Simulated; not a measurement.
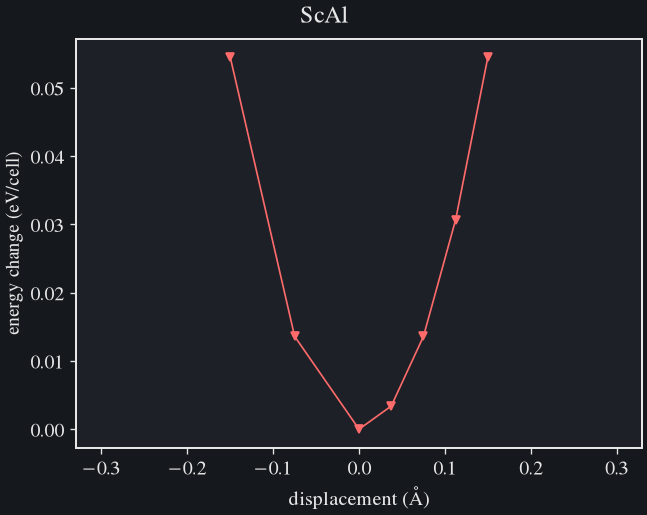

The figure shows the energy change against displacement for ScAl, space group Pm-3m (No. 221).

Structure:
```
CELL_PARAMETERS angstrom
3.37035 0.00000 0.00000
0.00000 3.37035 0.00000
0.00000 0.00000 3.37035
ATOMIC_POSITIONS crystal
Sc 0.50000 0.50000 0.50000
Al 0.00000 0.00000 0.00000
```

Method: all atoms of one element of a crystal moved along a line, all else fixed, by plane-wave density functional theory with PAW datasets, free energies less that of the undisturbed cell; scalar-relativistic. Level: PBEsol, no spin polarisation.

| setting | value |
| --- | --- |
| wave cutoff | 420 eV |
| k mesh | 14×14×14 |
| occupations | Gaussian |
| smearing width | 0.15 eV |
| k shift | (0, 0, 0) (mesh steps) |
| start | as given |
| moved element | Al |
| direction | (1, 0, 0) (Cartesian unit vector) |

The points at displacement −0.225, −0.075, 0.15 and 0.3 follow from computed ones by symmetry.

The points at displacement −0.3000 Å, −0.2250 Å, 0.1875 Å, 0.2250 Å, 0.2625 Å and 0.3000 Å are left out of the plot. What values does the calculation give there?

```
displacement (Å)  energy change (eV/cell)
         -0.3000                   0.2175
         -0.2250                   0.1226
          0.1875                   0.0852
          0.2250                   0.1226
          0.2625                   0.1667
          0.3000                   0.2175
```

Note: reference crystal is not relaxed.

Timing: 8 of the runs behind this (PBEsol single point; inputs of 2 atoms) took 8.2 to 14 s of wall time each (median 10 s), on one thread of Arm Neoverse V1 or Intel Xeon at 2.5 GHz (Skylake/Cascade Lake). Launch command: `dft run input.yaml --threads 1 --pin off --max-ram 2560MiB --backend cpu --events-out ev --progress --plain --runs-dir out`. The hosts were shared, and the program was a development build.
